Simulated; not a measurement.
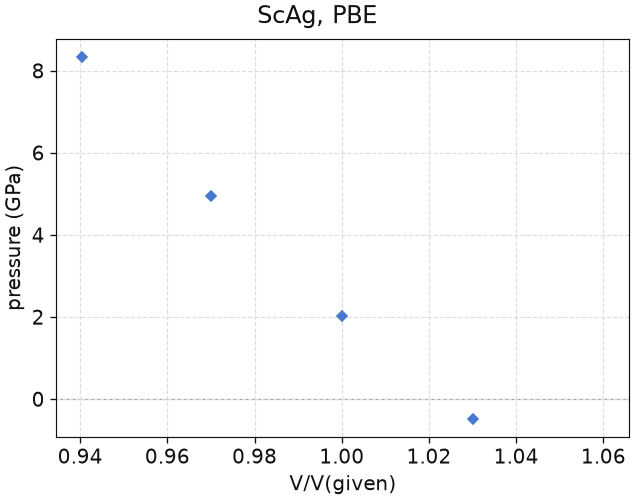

Plotted: pressure against V/V(given) for ScAg, space group Pm-3m (No. 221).

Cell as given: a = 3.412 Å, b = 3.412 Å, c = 3.412 Å, α = 90.00°, β = 90.00°, γ = 90.00°; 2 atoms.

Computed with an electronic-structure code: periodic Kohn-Sham DFT of a crystal at fixed atoms, scaled to the stated factor times the given cell; pressure positive in compression. Level: PBE.

method frozen-core PAW; relativity scalar; k mesh 10×10×10; occupations Fermi–Dirac; smearing width 0.05 eV; wave cutoff 420 eV; PAW set soft_2.

V(given) is 19.86 Å³/atom.

The point at V/V(given) 1.060 is left out of the plot. What does the calculation give there?

| V/V(given) | pressure (GPa) |
| --- | --- |
| 1.060 | −2.6 |

Cost: 5 timed runs behind this (inputs of 2 atoms) needed 6.1 to 18 s of wall time each (median 6.2 s), on one thread (processor not recorded). The program was a development build.
